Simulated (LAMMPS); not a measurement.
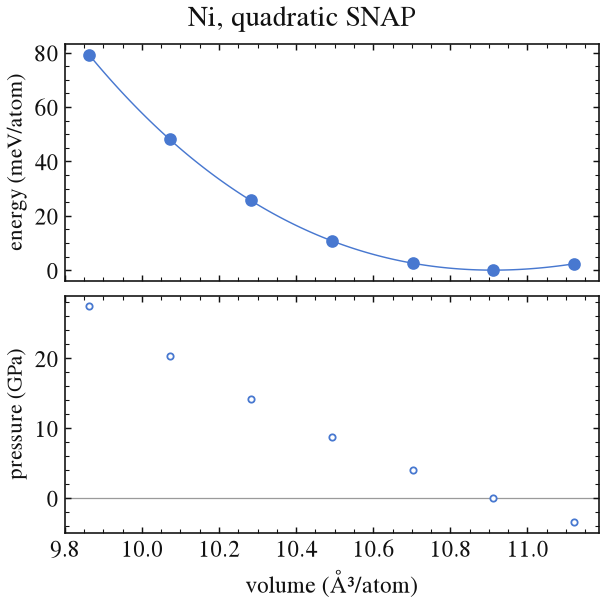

The plot gives the computed energy and pressure against volume for Ni, space group Fm-3m (No. 225).

Cell as given: a = 2.457 Å, b = 2.457 Å, c = 2.457 Å, α = 60.00°, β = 60.00°, γ = 60.00°; 1 atom.

How it was computed, with LAMMPS 22 Jul 2025 update 4: interatomic potential or force field; energies at scaled volumes of the given cell, shape and fractions fixed unless a setting frees them, counted from the fit's minimum, third-order Birch-Murnaghan fit.

- method: quadratic SNAP
- potentials: Ni_Zuo_JPCA2020.quadratic.snap

Give the values behind the plot as a table.

```tsv
volume (Å³/atom)	energy (meV/atom)	pressure (GPa)
9.86	79.28	27.42
10.07	48.10	20.34
10.28	25.63	14.11
10.49	10.79	8.68
10.70	2.57	4.00
10.91	0.02	-0.01
11.12	2.33	-3.45
```

Cost: the LAMMPS run behind this took 0.11 s of wall time on one thread of Arm Neoverse N1. Command: `lmp -in in.lammps -log none -nocite`. The host was shared with other jobs.
